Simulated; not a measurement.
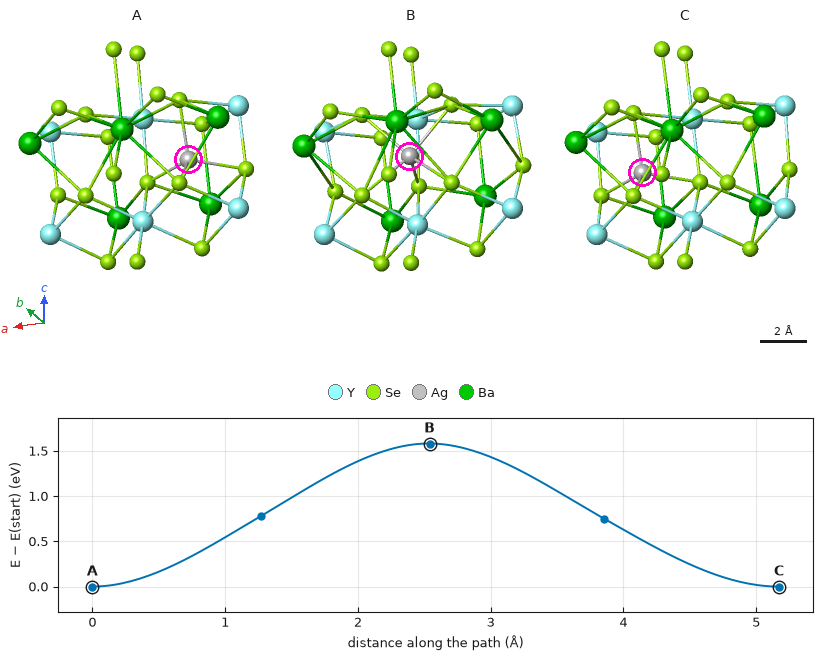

A nudged-elastic-band calculation for a defect cell of composition Ba$_{4}$Y$_{4}$Ag$_{3}$Se$_{12}$ with an Ag vacancy (23 atoms in the cell). Images are numbered from 0 (start) to 4 (end). Frames A to C are images 0, 2, 4. The picture is a ball-and-stick view of the atoms within 5.7 Å of the middle of the path, seen from a free direction. The moving atom is ringed, with any periodic copies. Bonds to atoms that aren't drawn are left out.

Computed with DFT, PAW plane waves, PBE. Set-up: plane-wave cutoff 420 eV; k-point mesh 2 × 2 × 2; Fermi-Dirac smearing 0.1 eV; 3 movable images; climbing image; force threshold 0.1 eV/Å; iteration limit 40.

Question: Describe the mechanism and the energy profile.

Answer: The two ends have the same energy, and the highest point, image 2, lies 1.58 eV above the start. It is a vacancy jump: a nearby atom moves into the empty site and leaves its own site empty. An Ag atom travels furthest, 4.25 Å from end to end, along +a, on a path that bends up to 0.88 Å away from the straight line. At the highest image its nearest neighbour (Se) is 2.53 Å away, against 2.63 Å at the start, and the surrounding atoms stand up to 0.71 Å off the mean of their end positions. The band converged in 11 iterations. The largest component of the band force went from 140 to 0.064 eV/Å. The climbing image converged on the top of the path. Its curvatures weren't checked. The force threshold of 0.1 eV/Å is loose, so the barrier is approximate.

Limits of the set-up: the cell has an odd number of electrons but was run without spin polarisation; the k-point mesh may be coarse for a cell with partly filled bands; the periodic images lie only 7.3 Å apart, so the values are limited by the cell's size.

The run took 15 min on 4 threads of Arm Neoverse V2, on a shared host, peak memory 4.7 GiB.
